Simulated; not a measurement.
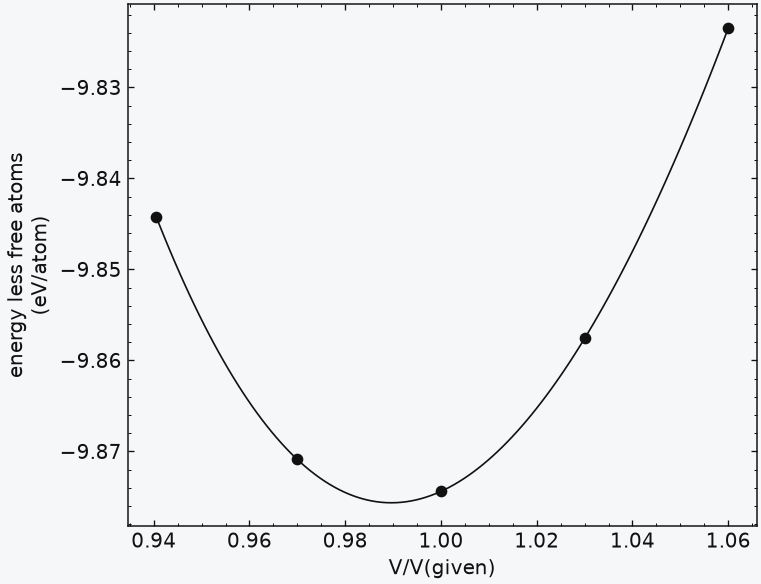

The plot gives the computed energy less free atoms against V/V(given).

Calculation: periodic Kohn-Sham DFT of a crystal at fixed atoms, scaled to the stated factor times the given cell; pressure positive in compression, energy less spherical unpolarised free atoms. Level: PBE.

### For which of these solids was it computed?
A. HfC, Fm-3m (No. 225), 12.6 Å³/atom
B. TiB, F-43m (No. 216), 9.3 Å³/atom
C. NbRu, Pm-3m (No. 221), 16.1 Å³/atom
D. RbCl, Fm-3m (No. 225), 35.1 Å³/atom

C, NbRu: energy less free atoms from −9.8744 eV/atom to −9.8235 eV/atom, V0 15.97 Å³/atom, B0 234 GPa. The others give: TiB, energy less free atoms from −4.8286 eV/atom to −3.9935 eV/atom; RbCl, energy less free atoms from −3.3183 eV/atom to −3.2921 eV/atom; HfC, energy less free atoms from −9.1956 eV/atom to −9.1594 eV/atom, V0 12.58 Å³/atom, B0 234 GPa.

For HfC, limits of the calculation: no spin-orbit coupling on heavy atoms.

For RbCl, limits of the calculation: the volumes run don't bracket the minimum of the energy, so any equilibrium value is extrapolated.

For TiB, limits of the calculation: cell far from its zero-pressure volume; the volumes run don't bracket the minimum of the energy, so any equilibrium value is extrapolated.

Run times: 20 timed runs behind this (inputs of 2 atoms) took 3.7 to 30 s of wall time each (median 16 s), on one thread of Intel Xeon Platinum 8259CL (Skylake/Cascade Lake), where recorded. Some hosts were shared, and the program was a development build.
